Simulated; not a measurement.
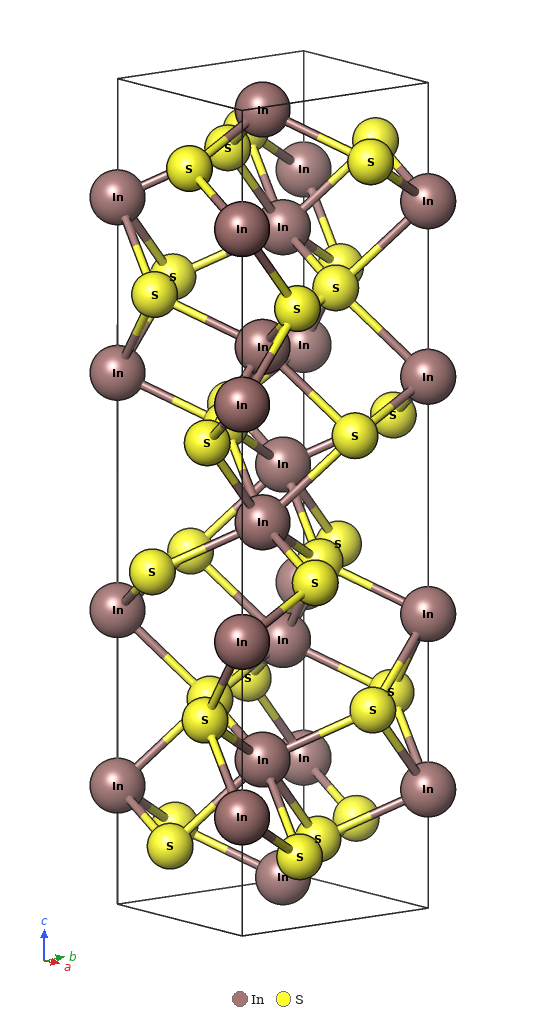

Ball-and-stick representation of a periodic structure, projected slightly off an axis. Thin lines show the conventional unit cell, with boundary atoms drawn in all their periodic places.

Edges and angles: a = 6.55 Å, b = 6.55 Å, c = 17.40 Å, α = 90.00°, β = 90.00°, γ = 120.00°.

The composition is In$_{2}$S$_{3}$.

Q: Identify the Bravais lattice.

A: Rhombohedral (trigonal R) lattice; the crystal system is trigonal.

Q: What is the Hermann-Mauguin symbol of the space group?

A: R-3c (No. 167), with In on 12c and S on 18e.

Q: Describe the environment of the In atoms.

A: Each In has six S in a distorted octahedral arrangement at about 2.5 to 2.7 Å.

Q: What kind of network do the bonds form?

A: The bonds build a three-dimensional framework.

The initial geometry was a structure based on an entry of the Crystallography Open Database. It was relaxed at fixed volume with DFT PBE, scalar-relativistic, plane waves, PAW.

At this level of theory the cell isn't at rest (compressed, at 5 GPa), so its distances can differ from those at equilibrium, the more so the softer the solid.

Timing: the PBE fixed-volume relaxation behind this (10 atoms in its input) needed 82 s of wall time on 2 threads of Arm Neoverse V1, with a peak memory of 0.68 GiB. The command was `dft run input.yaml --threads 2 --pin off --max-ram 5120MiB --backend cpu --events-out ev --progress --plain --runs-dir out`. The host was shared with other jobs. The program was a development build.
